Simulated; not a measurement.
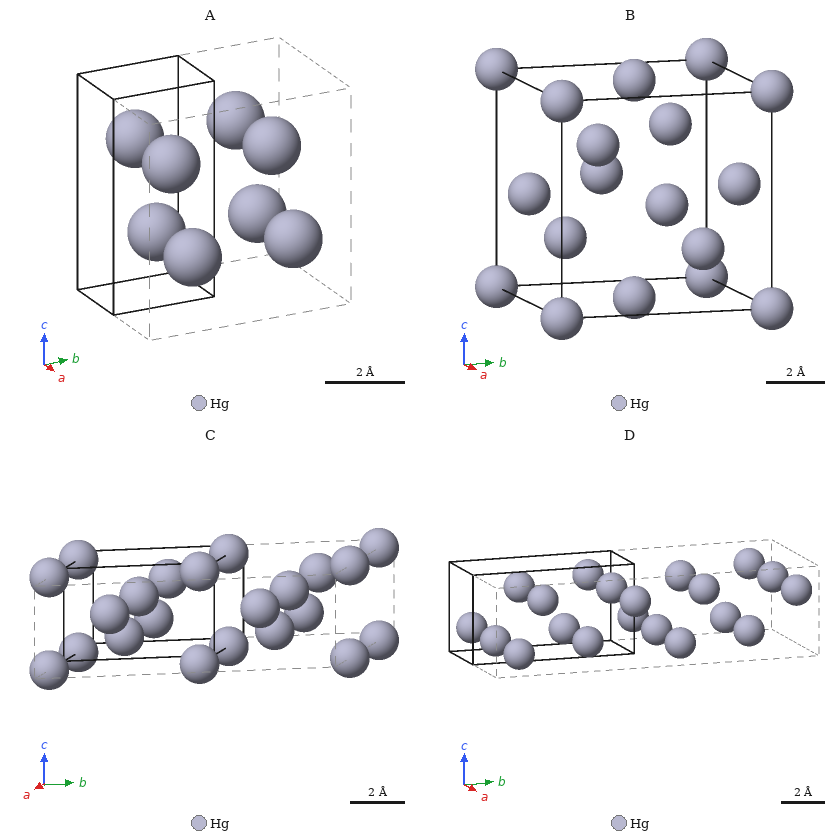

Four structures of Hg, each relaxed to rest (conventional cells in solid outline, small ones repeated, each panel with its own scale). Method: DFT PBE, scalar-relativistic, plane waves, PAW, without spin polarisation.

What are the structures shown?

A: hexagonal close-packed (Mg type), P6_3/mmc; B: diamond, Fd-3m; C: 3 atoms a cell on a primitive hexagonal lattice, P6_222; D: 4 atoms a cell on a base-centred orthorhombic lattice, Cmcm.

Rank them by energy, lowest first.

A, then D (+11 meV/atom), C (+21 meV/atom) and B (+85 meV/atom), energies at zero smearing.

Collect the results in a table.

| panel | structure | E − E(lowest) (meV/atom) | volume (Å³/atom) | gap (eV) |
| --- | --- | --- | --- | --- |
| A | P6_3/mmc | 0 | 31.3 | 0.30 |
| D | Cmcm | 11 | 29.7 | metal |
| C | P6_222 | 21 | 36.3 | metal |
| B | Fd-3m | 85 | 56.2 | 0.39 |

Some of these may be structure types tried for this composition rather than known phases, and the most stable form need not be among them. Gaps are taken on the k-mesh, the band path or extra points of each run.

Cost: 4 timed runs behind this (PBE cell relaxation; inputs of 2 to 3 atoms) took 20 s to 8.2 min of wall time each, on one thread (processor not recorded). The program was a development build.
